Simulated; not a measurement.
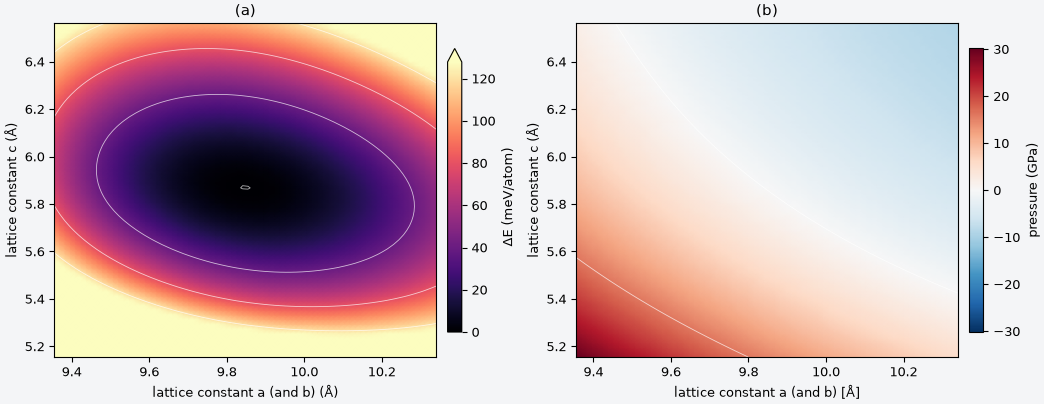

Ge (R-3, No. 148; 8 atoms in the cell). The energy is mapped over the lattice constants a and c of the conventional cell. The first coordinate is: lattice constant a (and b); the second: lattice constant c. Nothing is relaxed (fractional coordinates fixed). The scan uses a 5 × 5 grid. Energies: meV/atom, counted from the lowest grid point. Computed with DFT PBEsol, scalar-relativistic, plane waves, PAW. Settings: cutoff 420 eV, k-mesh 9×9×9, gaussian smearing 0.15 eV, no spin polarisation.

Panel (a) is the energy; panel (b) is the computed pressure, in GPa.

The picture shows a smooth colour map with a few white contour lines, one colour for all values above the top of the scale. Between grid points the surface is interpolated.

Question: How does the pressure vary over the map, and what is it at the lowest grid point?

Answer: It runs from −8.9 GPa at lattice constant a (and b) = 10.340 Å, lattice constant c = 6.561 Å to 30.2 GPa at lattice constant a (and b) = 9.355 Å, lattice constant c = 5.155 Å. At the lowest grid point, lattice constant a (and b) = 9.848 Å, lattice constant c = 5.858 Å, it is 0.0 GPa.

PAW datasets: the set soft_1.

The run behind this (8 atoms in its input) took 9.3 min of wall time on 4 threads of Arm Neoverse V2. Launch command: `dft run input.yaml --threads 4 --pin off --max-ram 8192MiB --backend cpu --events-out ev --progress --plain --runs-dir out`. The host was shared, and the program was a development build.
